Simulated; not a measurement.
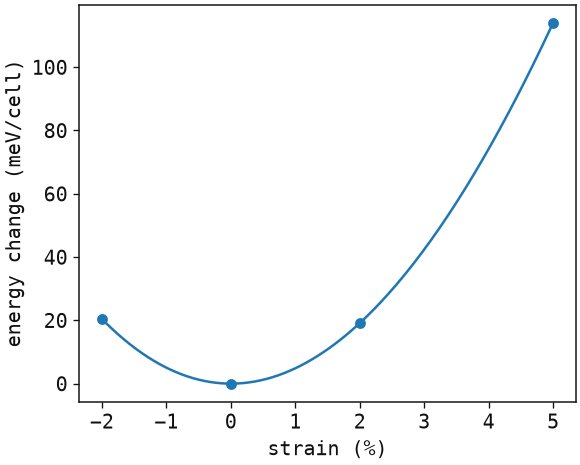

Plotted: energy change against strain for BN (a slab or sheet, periodic in two directions).

Starting cell:
```yaml
crystal:
  lattice:
    - [2.50880, 0.00140, 0.00000]
    - [1.25310, 2.17340, 0.00000]
    - [0.00000, 0.00000, 26.00000]
  atoms:
    - { symbol: B, position: [0.50000, 0.50000, 0.50000] }
    - { symbol: N, position: [0.83333, 0.83333, 0.50000] }
```

How it was computed, with an electronic-structure code: a free-standing sheet under strain in its plane, atoms relaxed at each strain, energy counts from the given unstrained cell, the sheet is isolated along c, plane waves with PAW datasets, Γ-centred k mesh. Level: PBE with D3(BJ), no spin polarisation.

wave cutoff 420 eV; k mesh 10×10×1; occupations Gaussian; smearing width 0.02 eV; boundary isolated; strain kind along y.

> Does the undistorted structure sit at the bottom of the curve?

Yes: the energy rises on both sides of the starting structure, which is therefore a minimum along this path.

Note: gap smaller between mesh points; xc potential rough in thin density.

Wall-clock times with 2 atoms in the input: PBE+D3(BJ) cell relaxation, 23 s; PBE+D3(BJ) relaxation (3 runs), 35 to 40 s each. They ran on one thread (processor not recorded). The times give a sense of scale, and aren't a controlled comparison. The program was a development build.
